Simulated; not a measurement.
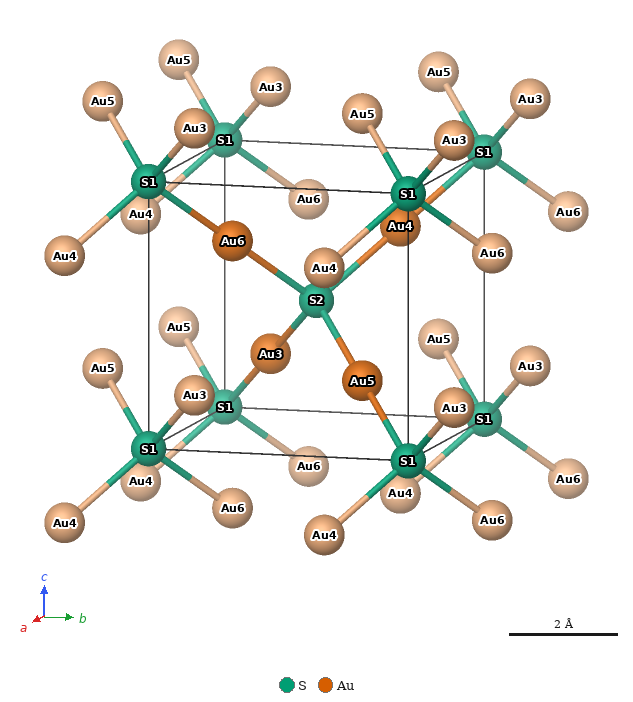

Figure 1. The input geometry (ball-and-stick view of the cell of the calculation, seen slightly off an axis; neighbours outside the cell are drawn fainter; atoms are numbered from 1 in the order of the input). An atom can appear more than once, as a periodic image.

## Geometry relaxation of Au$_{2}$S (part 1 of 2)

Au$_{2}$S (6 atoms in the cell), computed with DFT PBE, scalar-relativistic, plane waves, PAW, no spin polarisation.

The structure derives from an entry of the Crystallography Open Database. Figures and captions count atoms from 1; the log counts them from 0 in places.

## Input
```yaml
crystal:
  lattice:
    - [5.0205699262, 0.0, 0.0]
    - [0.0, 5.0205699262, 0.0]
    - [0.0, 0.0, 5.0205699262]
  atoms:
    - { symbol: S, position: [0.0, 0.0, 0.0] }
    - { symbol: S, position: [0.5, 0.5, 0.5] }
    - { symbol: Au, position: [0.25, 0.25, 0.25] }
    - { symbol: Au, position: [0.25, 0.75, 0.75] }
    - { symbol: Au, position: [0.75, 0.75, 0.25] }
    - { symbol: Au, position: [0.75, 0.25, 0.75] }
basis:
  ecutwfc: 420
kpoints:
  mp_grid: { grid: [4, 4, 4] }
hamiltonian:
  xc: pbe
scf:
  occupations: { method: gaussian, width: 0.1 }
output:
  forces: true
  stress: true
  eigenvalues: true
relax:
  adjacent_minimum: "off"
  f_tol: 0.05
  max_steps: 80
  cell: { stress_tol: 0.5 }
```

Hardware: 4 threads of Arm Neoverse V1, 24 GiB of memory available, shared host.

Run as:
```bash
dft run input.yaml --threads 4 --pin off --max-ram 10240MiB --backend cpu --events-out ev --progress --plain --runs-dir out
```

## Log
```
Engine: dft, aarch64-unknown-linux-gnu
Pseudopotentials: kind: paw
Pseudopotential: S, paw, valence charge 6, recommended cutoff 420 eV (normal), S.paw
Pseudopotential: Au, paw, valence charge 19, recommended cutoff 420 eV (normal), Au.paw
Functional definition: PBE
  parameter kappa = 0.804
  parameter beta = 0.06672455060314922
  exchange = pbe_x(kappa = kappa, mu = beta*pi^2/3)
  correlation = pbe_c(beta = beta)
Crystal: 6 atoms, lattice volume = 126.549 Å³
Basis set: ecut = 420 eV, 2517 PW (Γ), exchange–correlation on 72×72×72 points (8 copies of the dense FFT grid, shifted against one another)
Bands: 53, of which v1, the nominal top of the filled ones, is band 44 counted from 1 (43 counted from 0)
Symmetry: 48 space group operations
Space group: Pn-3m (ITA 224), of the structure as read, at distance tolerance 5.0e-5 Å
k-points: 10 of 64
Non-local potential: S, projectors of the file, l = 0: 2, l = 1: 2, l = 2: 2
Non-local potential: Au, projectors of the file, l = 0: 3, l = 1: 2, l = 2: 2, l = 3: 1
PAW form: soft (Blöchl's): semilocal exchange-correlation on the pseudo side does not see the compensation charge
PAW one-centre angular grid: S, 110 points (default); XC on 64 Gauss nodes
PAW one-centre angular grid: Au, 590 points (default); XC on 64 Gauss nodes
Initial density: superposition of atomic densities (neutral atoms: chi_scale 0, normalization atom), corrected by the library's trained network
Initial wavefunctions: pseudopotential atomic-orbital guess
Functional: x = pbe(κ = 0.804, μ = 0.2195149727645171), c = pbe(β = 0.06672455060314922)
SCF iter   1: F=—  HF=-54400.739627 eV  |F-HF|=—  |Δ(HF+E_count)|=         —  Δρ=1.37e-3  dr2=2.87e-3  ethr=1.77e-3  ⟨swp⟩=7.1  Hψ=2125  notcnv=0  defer=4
preconditioner: auto → Resta (q_TF=auto, 2.568 Å⁻¹)  ε∞=7.3  [insulator: Δε(μ)=1.370 eV  Ē_g=9.803 eV  σ=0.100 eV  W_gap=1.00  n_scr=32 (ndim 8)  ℏωp=24.7 eV  f_vac=0.020  D(μ)=0.00/eV (n_scr^D=0)  ε∞_Penn≈7.3]
SCF iter   2: F=—  HF=-54400.737040 eV  |F-HF|=—  |Δ(HF+E_count)|=   2.59e-3  Δρ=6.94e-4  dr2=6.76e-4  ethr=3.27e-6  ⟨swp⟩=2.1  Hψ=911  notcnv=0  defer=5
SCF iter   3: F=—  HF=-54400.737762 eV  |F-HF|=—  |Δ(HF+E_count)|=   7.22e-4  Δρ=1.78e-4  dr2=6.56e-5  ethr=7.68e-7  ⟨swp⟩=2.1  Hψ=758  notcnv=0  defer=5
SCF iter   4: F=—  HF=-54400.738034 eV  |F-HF|=—  |Δ(HF+E_count)|=   2.72e-4  Δρ=6.47e-5  dr2=6.04e-6  ethr=7.46e-8  ⟨swp⟩=2.0  Hψ=760  notcnv=0  defer=5
SCF iter   5: F=—  HF=-54400.738037 eV  |F-HF|=—  |Δ(HF+E_count)|=   3.67e-6  Δρ=2.37e-5  dr2=5.84e-7  ethr=6.86e-9  ⟨swp⟩=2.2  Hψ=743  notcnv=0  defer=5
SCF iter   6: F=-54400.738038 eV  HF=-54400.738038 eV  |F-HF|=1.36e-9  |Δ(HF+E_count)|=   4.48e-7  Δρ=5.18e-6  dr2=3.01e-8  ethr=1.14e-10  ⟨swp⟩=10.0  Hψ=2309  notcnv=0
SCF 1 converged in 6 iterations: F = -54400.738038 eV  dr2 = 3.01e-8
  greatest PAW one-centre occupation: 1.000 electrons in one spin orbital (limit 2), on the Au atom at site 3 (counted from 0), in its partial waves of l = 0
relax step   1: F+E_penalty+E_count = -54400.73803792 eV  Δ(F+E_penalty+E_count) = +0.000e0 eV  max|allowed force component| = 6.168e-18 eV/Å  Δτ_max = 0.0000 Å  P = +19.482 GPa  Ω = 126.549 Å³  (6 SCF iters, dr2 threshold 1.00e-7 eV, accepted)
Crystal: 6 atoms, lattice volume = 145.974 Å³
Basis set: ecut = 420 eV, 2897 PW (Γ), exchange–correlation on 72×72×72 points (8 copies of the dense FFT grid, shifted against one another)
Initial density: handed on by an earlier stage of this run
Initial wavefunctions: those handed on with the density
iter 1 solved again at ethr=3.96e-4 eV; its pass at ethr=3.10e-3 eV (dr2=3.49e-1 eV) is discarded
SCF iter   1: F=—  HF=-54402.045524 eV  |F-HF|=—  |Δ(HF+E_count)|=         —  Δρ=1.28e-2  dr2=3.55e-1  ethr=3.96e-4  ⟨swp⟩=1.2  Hψ=2720  notcnv=0
preconditioner: auto → Resta (q_TF=auto, 2.508 Å⁻¹)  ε∞=7.5  [insulator: Δε(μ)=2.212 eV  Ē_g=9.036 eV  σ=0.100 eV  W_gap=1.00  n_scr=32 (ndim 8)  ℏωp=23.0 eV  f_vac=0.042  D(μ)=0.00/eV (n_scr^D=0)  ε∞_Penn≈7.5]
SCF iter   2: F=—  HF=-54401.951433 eV  |F-HF|=—  |Δ(HF+E_count)|=   9.41e-2  Δρ=4.89e-3  dr2=3.23e-2  ethr=3.96e-4  ⟨swp⟩=2.1  Hψ=864  notcnv=0
SCF iter   3: F=—  HF=-54401.943419 eV  |F-HF|=—  |Δ(HF+E_count)|=   8.01e-3  Δρ=1.72e-3  dr2=2.41e-3  ethr=3.67e-5  ⟨swp⟩=2.1  Hψ=795  notcnv=0
SCF iter   4: F=—  HF=-54401.943389 eV  |F-HF|=—  |Δ(HF+E_count)|=   2.98e-5  Δρ=3.21e-4  dr2=9.54e-5  ethr=2.74e-6  ⟨swp⟩=2.0  Hψ=889  notcnv=0
SCF iter   5: F=—  HF=-54401.943597 eV  |F-HF|=—  |Δ(HF+E_count)|=   2.08e-4  Δρ=6.82e-5  dr2=8.50e-6  ethr=1.08e-7  ⟨swp⟩=2.2  Hψ=834  notcnv=0
SCF iter   6: F=-54401.943610 eV  HF=-54401.943610 eV  |F-HF|=6.17e-7  |Δ(HF+E_count)|=   1.29e-5  Δρ=1.71e-5  dr2=5.45e-7  ethr=6.82e-10  ⟨swp⟩=8.3  Hψ=2636  notcnv=0
SCF 2 converged in 6 iterations: F = -54401.943610 eV  dr2 = 5.45e-7
  greatest PAW one-centre occupation: 1.000 electrons in one spin orbital (limit 2), on the Au atom at site 5 (counted from 0), in its partial waves of l = 0
relax step   2: F+E_penalty+E_count = -54401.94361028 eV  Δ(F+E_penalty+E_count) = -1.206e0 eV  max|allowed force component| = 6.245e-17 eV/Å  Δτ_max = 0.0000 Å  P = +2.701 GPa  Ω = 145.974 Å³  energy of the carried Pulay correction = -5.526e-3 eV  (6 SCF iters, dr2 threshold 6.00e-7 eV, accepted)
Crystal: 6 atoms, lattice volume = 149.667 Å³
Basis set: ecut = 420 eV, 2945 PW (Γ), exchange–correlation on 72×72×72 points (8 copies of the dense FFT grid, shifted against one another)
iter 1 solved again at ethr=8.52e-6 eV; its pass at ethr=3.10e-3 eV (dr2=7.50e-3 eV) is discarded
SCF iter   1: F=—  HF=-54401.984173 eV  |F-HF|=—  |Δ(HF+E_count)|=         —  Δρ=2.02e-3  dr2=8.39e-3  ethr=8.52e-6  ⟨swp⟩=1.3  Hψ=2227  notcnv=0
preconditioner: auto → Resta (q_TF=auto, 2.497 Å⁻¹)  ε∞=7.7  [insulator: Δε(μ)=2.047 eV  Ē_g=8.800 eV  σ=0.100 eV  W_gap=1.00  n_scr=32 (ndim 8)  ℏωp=22.7 eV  f_vac=0.046  D(μ)=0.00/eV (n_scr^D=0)  ε∞_Penn≈7.7]
SCF iter   2: F=—  HF=-54401.981966 eV  |F-HF|=—  |Δ(HF+E_count)|=   2.21e-3  Δρ=7.51e-4  dr2=6.74e-4  ethr=8.52e-6  ⟨swp⟩=2.2  Hψ=792  notcnv=0
SCF iter   3: F=—  HF=-54401.981814 eV  |F-HF|=—  |Δ(HF+E_count)|=   1.52e-4  Δρ=2.83e-4  dr2=6.01e-5  ethr=7.66e-7  ⟨swp⟩=2.0  Hψ=726  notcnv=0
SCF iter   4: F=—  HF=-54401.981912 eV  |F-HF|=—  |Δ(HF+E_count)|=   9.85e-5  Δρ=4.71e-5  dr2=2.65e-6  ethr=6.84e-8  ⟨swp⟩=2.0  Hψ=835  notcnv=0
SCF iter   5: F=-54401.981915 eV  HF=-54401.981915 eV  |F-HF|=3.63e-7  |Δ(HF+E_count)|=   2.09e-6  Δρ=1.20e-5  dr2=3.16e-7  ethr=6.82e-10  ⟨swp⟩=6.2  Hψ=2117  notcnv=0
SCF 3 converged in 5 iterations: F = -54401.981915 eV  dr2 = 3.16e-7
  greatest PAW one-centre occupation: 1.000 electrons in one spin orbital (limit 2), on the Au atom at site 4 (counted from 0), in its partial waves of l = 0
relax step   3: F+E_penalty+E_count = -54401.98191491 eV  Δ(F+E_penalty+E_count) = -3.830e-2 eV  max|allowed force component| = 3.701e-17 eV/Å  Δτ_max = 0.0000 Å  P = +0.753 GPa  Ω = 149.667 Å³  energy of the carried Pulay correction = -6.489e-3 eV  (5 SCF iters, dr2 threshold 6.00e-7 eV, accepted)
Crystal: 6 atoms, lattice volume = 151.145 Å³
iter 1 solved again at ethr=5.87e-7 eV; its pass at ethr=3.10e-3 eV (dr2=5.16e-4 eV) is discarded
SCF iter   1: F=—  HF=-54401.985498 eV  |F-HF|=—  |Δ(HF+E_count)|=         —  Δρ=7.85e-4  dr2=1.27e-3  ethr=5.87e-7  ⟨swp⟩=2.1  Hψ=2221  notcnv=0
eigensolver tolerance schedule calibrated: the retry pair's looser diagonalisation under-reported the residual by θ = 0.59 (0.16/decade); ethr = c·dr2/N_el runs at the constant in force after the calibration composes with the one it found (an armed cap, an earlier calibration), c = 3.9e-2
preconditioner: auto → Resta (q_TF=auto, 2.493 Å⁻¹)  ε∞=7.7  [insulator: Δε(μ)=1.984 eV  Ē_g=8.733 eV  σ=0.100 eV  W_gap=1.00  n_scr=32 (ndim 8)  ℏωp=22.6 eV  f_vac=0.049  D(μ)=0.00/eV (n_scr^D=0)  ε∞_Penn≈7.7]
SCF iter   2: F=—  HF=-54401.985172 eV  |F-HF|=—  |Δ(HF+E_count)|=   3.26e-4  Δρ=2.90e-4  dr2=9.59e-5  ethr=5.68e-7  ⟨swp⟩=2.0  Hψ=801  notcnv=0
SCF iter   3: F=—  HF=-54401.985208 eV  |F-HF|=—  |Δ(HF+E_count)|=   3.64e-5  Δρ=1.14e-4  dr2=1.01e-5  ethr=4.30e-8  ⟨swp⟩=2.1  Hψ=839  notcnv=0
SCF iter   4: F=-54401.985210 eV  HF=-54401.985209 eV  |F-HF|=3.83e-7  |Δ(HF+E_count)|=   1.05e-6  Δρ=1.95e-5  dr2=4.92e-7  ethr=2.69e-10  ⟨swp⟩=4.3  Hψ=2360  notcnv=0
SCF 4 converged in 4 iterations: F = -54401.985210 eV  dr2 = 4.92e-7
relax step   4: F+E_penalty+E_count = -54401.98520969 eV  Δ(F+E_penalty+E_count) = -3.295e-3 eV  max|allowed force component| = 4.664e-17 eV/Å  Δτ_max = 0.0000 Å  P = +0.049 GPa  Ω = 151.145 Å³  energy of the carried Pulay correction = -6.868e-3 eV  (4 SCF iters, dr2 threshold 6.00e-7 eV, accepted)
Initial wavefunctions: pseudopotential atomic-orbital guess (no wavefunctions were taken with the density)
iter 1 solved again at ethr=3.04e-7 eV; its pass at ethr=3.10e-3 eV (dr2=2.67e-4 eV) is discarded
SCF iter   1: F=—  HF=-54401.932583 eV  |F-HF|=—  |Δ(HF+E_count)|=         —  Δρ=1.49e-3  dr2=1.49e-4  ethr=3.04e-7  ⟨swp⟩=3.0  Hψ=3352  notcnv=0
preconditioner: auto → Resta (q_TF=auto, 2.493 Å⁻¹)  ε∞=7.7  [insulator: Δε(μ)=1.981 eV  Ē_g=8.731 eV  σ=0.100 eV  W_gap=1.00  n_scr=32 (ndim 8)  ℏωp=22.6 eV  f_vac=0.049  D(μ)=0.00/eV (n_scr^D=0)  ε∞_Penn≈7.7]
SCF iter   2: F=—  HF=-54401.976740 eV  |F-HF|=—  |Δ(HF+E_count)|=   4.42e-2  Δρ=7.54e-4  dr2=2.72e-5  ethr=1.69e-7  ⟨swp⟩=2.0  Hψ=809  notcnv=0
SCF iter   3: F=—  HF=-54401.989473 eV  |F-HF|=—  |Δ(HF+E_count)|=   1.27e-2  Δρ=2.90e-4  dr2=5.69e-6  ethr=3.09e-8  ⟨swp⟩=2.0  Hψ=807  notcnv=0
SCF iter   4: F=—  HF=-54401.991496 eV  |F-HF|=—  |Δ(HF+E_count)|=   2.02e-3  Δρ=7.23e-5  dr2=9.00e-7  ethr=6.46e-9  ⟨swp⟩=2.0  Hψ=808  notcnv=0
SCF iter   5: F=—  HF=-54401.991622 eV  |F-HF|=—  |Δ(HF+E_count)|=   1.26e-4  Δρ=1.04e-5  dr2=8.39e-8  ethr=1.02e-9  ⟨swp⟩=2.1  Hψ=786  notcnv=0
SCF iter   6: F=—  HF=-54401.991625 eV  |F-HF|=—  |Δ(HF+E_count)|=   2.21e-6  Δρ=2.05e-6  dr2=1.11e-8  ethr=9.53e-11  ⟨swp⟩=2.0  Hψ=809  notcnv=0
SCF iter   7: F=-54401.991625 eV  HF=-54401.991625 eV  |F-HF|=1.46e-11  |Δ(HF+E_count)|=   1.75e-8  Δρ=4.75e-7  dr2=5.51e-10  ethr=6.82e-12  ⟨swp⟩=4.8  Hψ=1817  notcnv=0
SCF 5 converged in 7 iterations: F = -54401.991625 eV  dr2 = 5.51e-10
relax step   5: F+E_penalty+E_count = -54401.99162470 eV  Δ(F+E_penalty+E_count) = -6.415e-3 eV  max|allowed force component| = 5.127e-17 eV/Å  Δτ_max = 0.0000 Å  P = +0.072 GPa  Ω = 151.145 Å³  stress off target by 7.23e-2 GPa  SCF on the basis re-selected at this cell (its energy is not comparable with the rows above)  (7 SCF iters)
```

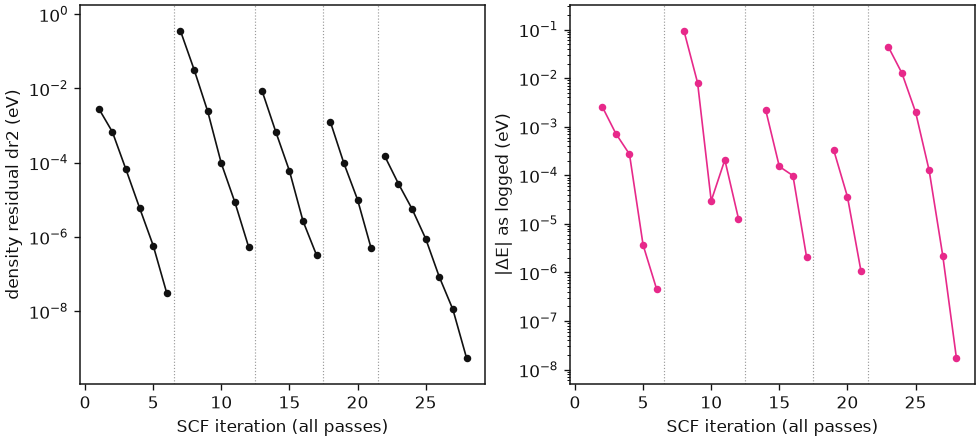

Figure 2. Convergence of the self-consistent field: density residual dr2 and size of the energy change against the SCF iteration. The dotted lines part the SCF passes of the relaxation: geometry steps, rejected trials and re-solves on a re-selected basis. The 5 passes take 4 to 7 iterations each, 28 in all.

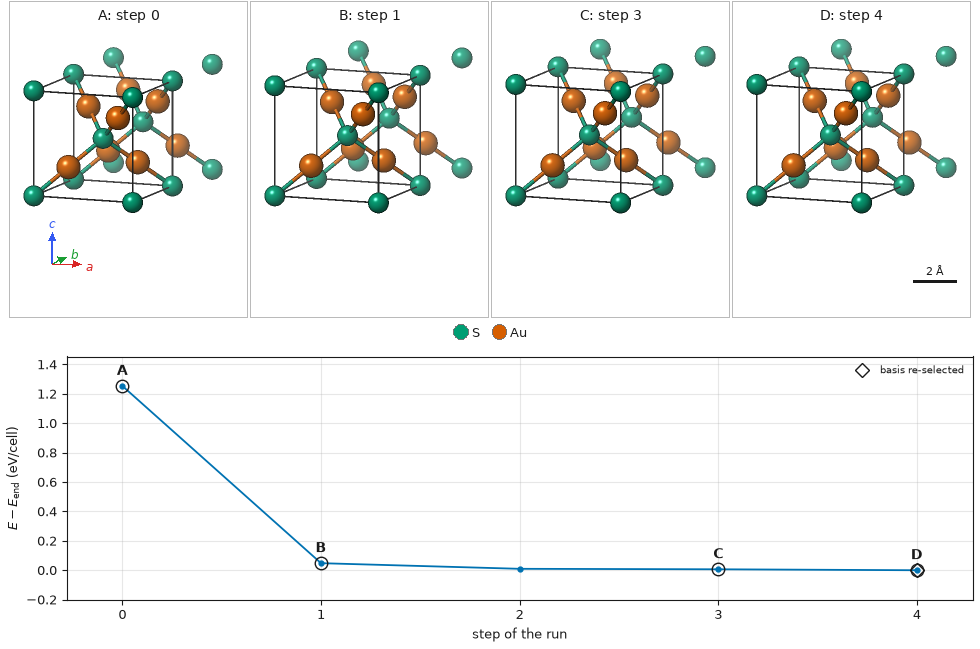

Figure 3. Frames of the relaxation (ball-and-stick view of the cell of the calculation, repeated 1 × 2 × 1, seen slightly off an axis) above the curves, on which the letters mark them (the first geometry is step 0 here and step 1 in the log).

Cost: the PBE cell relaxation behind this (6 atoms in its input) needed 6.5 s of wall time on 4 threads of Arm Neoverse V1. The machine was shared, so the time is rough. The program was a development build.
